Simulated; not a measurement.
# Ga18TeN17 (cell with a defect): what the fields show

The calculation's input:

```
crystal:
  lattice:
    - [4.8275357019, 2.787179037, 5.2431089459]
    - [-4.8275357019, 2.787179037, 5.2431089459]
    - [1.0e-10, -5.574358074, 5.2431089459]
  atoms:
    - { symbol: Ga, position: [0.3886005038, 0.3886005038, 0.7219338371], spin: 0.2 }
    - { symbol: Ga, position: [0.3886005038, 0.7219338371, 0.3886005038] }
    - { symbol: Ga, position: [0.7219338371, 0.0552671704, 0.7219338371] }
    - { symbol: Ga, position: [0.3886005038, 0.0552671704, 0.0552671704] }
    - { symbol: Ga, position: [0.7219338371, 0.3886005038, 0.3886005038] }
    - { symbol: Ga, position: [0.0552671704, 0.7219338371, 0.7219338371] }
    - { symbol: Ga, position: [0.7219338371, 0.7219338371, 0.0552671704] }
    - { symbol: Ga, position: [0.0552671704, 0.0552671704, 0.3886005038] }
    - { symbol: Ga, position: [0.0552671704, 0.3886005038, 0.0552671704] }
    - { symbol: Ga, position: [0.4441560593, 0.7774893926, 0.7774893926], spin: 0.2 }
    - { symbol: Ga, position: [0.4441560593, 0.110822726, 0.4441560593] }
    - { symbol: Ga, position: [0.7774893926, 0.4441560593, 0.7774893926], spin: 0.2 }
    - { symbol: Ga, position: [0.4441560593, 0.4441560593, 0.110822726], spin: 0.2 }
    - { symbol: Ga, position: [0.7774893926, 0.7774893926, 0.4441560593] }
    - { symbol: Ga, position: [0.110822726, 0.110822726, 0.7774893926] }
    - { symbol: Ga, position: [0.7774893926, 0.110822726, 0.110822726] }
    - { symbol: Ga, position: [0.110822726, 0.4441560593, 0.4441560593] }
    - { symbol: Ga, position: [0.110822726, 0.7774893926, 0.110822726] }
    - { symbol: Te, position: [0.514177274, 0.514177274, 0.8475106074], spin: 0.2 }
    - { symbol: "N", position: [0.514177274, 0.8475106074, 0.514177274] }
    - { symbol: "N", position: [0.8475106074, 0.1808439407, 0.8475106074] }
    - { symbol: "N", position: [0.514177274, 0.1808439407, 0.1808439407] }
    - { symbol: "N", position: [0.8475106074, 0.514177274, 0.514177274] }
    - { symbol: "N", position: [0.1808439407, 0.8475106074, 0.8475106074] }
    - { symbol: "N", position: [0.8475106074, 0.8475106074, 0.1808439407] }
    - { symbol: "N", position: [0.1808439407, 0.1808439407, 0.514177274] }
    - { symbol: "N", position: [0.1808439407, 0.514177274, 0.1808439407] }
    - { symbol: "N", position: [0.2363994962, 0.5697328296, 0.5697328296] }
    - { symbol: "N", position: [0.2363994962, 0.9030661629, 0.2363994962] }
    - { symbol: "N", position: [0.5697328296, 0.2363994962, 0.5697328296] }
    - { symbol: "N", position: [0.2363994962, 0.2363994962, 0.9030661629] }
    - { symbol: "N", position: [0.5697328296, 0.5697328296, 0.2363994962] }
    - { symbol: "N", position: [0.9030661629, 0.9030661629, 0.5697328296] }
    - { symbol: "N", position: [0.5697328296, 0.9030661629, 0.9030661629] }
    - { symbol: "N", position: [0.9030661629, 0.2363994962, 0.2363994962] }
    - { symbol: "N", position: [0.9030661629, 0.5697328296, 0.9030661629] }
  host:
    lattice:
      - [3.2183571346, 0.0, 0.0]
      - [-1.6091785673, 2.787179037, 0.0]
      - [0.0, 0.0, 5.2431089459]
    atoms:
      - { symbol: Ga, position: [0.6666666667, 0.3333333333, 0.4991348446] }
      - { symbol: Ga, position: [0.3333333333, 0.6666666667, 0.9991348446] }
      - { symbol: "N", position: [0.6666666667, 0.3333333333, 0.8758651554] }
      - { symbol: "N", position: [0.3333333333, 0.6666666667, 0.3758651554] }
basis:
  ecutwfc: 420
  xc_grid: 2
kpoints:
  mp_grid: { grid: [2, 2, 2], shift: [0.5, 0.5, 0.5] }
hamiltonian:
  xc: pbe
scf:
  occupations: { method: gaussian, width: 0.02 }
  lower_state_search: "off"
output:
  forces: true
  stress: false
  eigenvalues: true
  populations: true
  charged_corrections:
    defect_position: [0.51417727, 0.51417727, 0.84751061]
    epsilon: [[10.4913, 0.0, 0.0], [0.0, 10.4913, 0.0], [0.0, 0.0, 11.6886]]
  write_density: true
  write_potential: true
  elf: true
  volumetric_format: npy
magnetization:
  spin_polarized: true
relax:
  adjacent_minimum: "off"
  f_tol: 0.03
  max_steps: 40
```

Run with:

```sh
dft run input.yaml --threads 8 --pin off --max-ram 16384MiB --backend cpu --events-out ev --progress --plain --runs-dir out
```

The fields are those of the run's last geometry, not of the input's.

Spin-polarised.

The calculation used DFT PBE, scalar-relativistic, plane waves, PAW.

In a PAW calculation such maps are meaningful between the atoms, not at the nuclei.

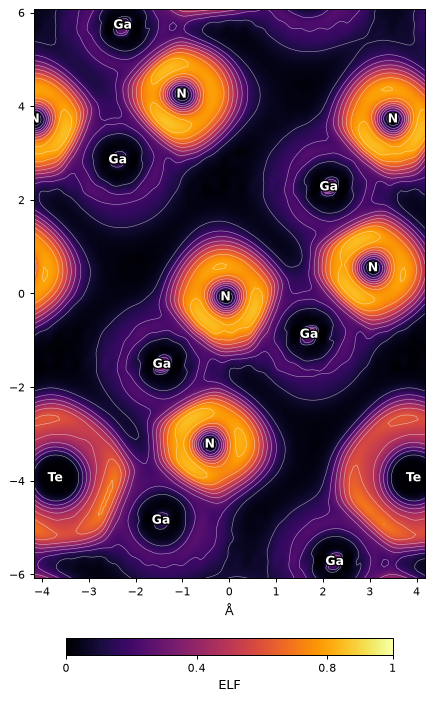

Figure 1. ELF on the (101̄) plane of the calculation cell.

> Interpret the plot.

The section cuts through Ga, Te and N sites.
Ga–N (1.93 Å): the ELF peaks at about 0.85 in the valence shell of N, 0.6 Å from its nucleus, and is about 0.50 at the midpoint.
Ga–Te (2.45 Å): the ELF peaks at about 0.70 between the atoms.
Ga–N (1.94 Å): the ELF peaks at about 0.85 in the valence shell of N, 0.7 Å from its nucleus, and is about 0.50 at the midpoint.
Ga–N (1.97 Å): the ELF peaks at about 0.85 in the valence shell of N, 0.7 Å from its nucleus, and is about 0.50 at the midpoint.

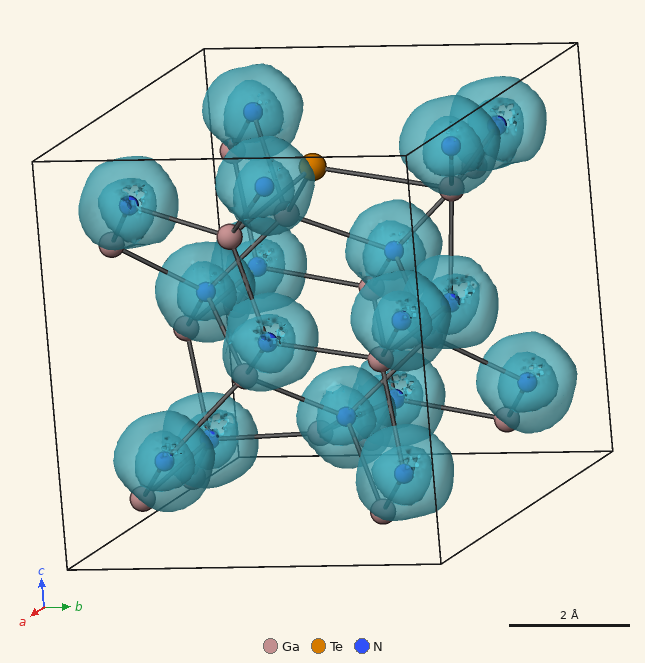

Figure 2. Isosurface of the ELF at 0.75 (cyan), seen slightly off an axis. Core shells and regions of very low density are left out. Sticks mark near contacts.

> Describe the localisation domains.

At this value the surface marks out 17 regions wrapped around N (the valence shell of each), counted in one cell of 36 atoms. Any copies at cell faces, edges or corners count once. Profiles from the grid: Ga–N (1.90 Å): the ELF peaks at about 0.85 in the valence shell of N, 0.6 Å from its nucleus, and is about 0.50 at the midpoint. Ga–Te (2.44 Å): the ELF peaks at about 0.70 between the atoms.

> Metal or insulator at this level of theory?

It has no gap at the Fermi level in this calculation.

Time and hardware: the PBE relaxation behind this (36 atoms in its input) needed 1.8 min (wall time) on 8 threads of Arm Neoverse V1, with a peak memory of 2 GiB. The machine was shared, so the time is rough. The program was a development build.
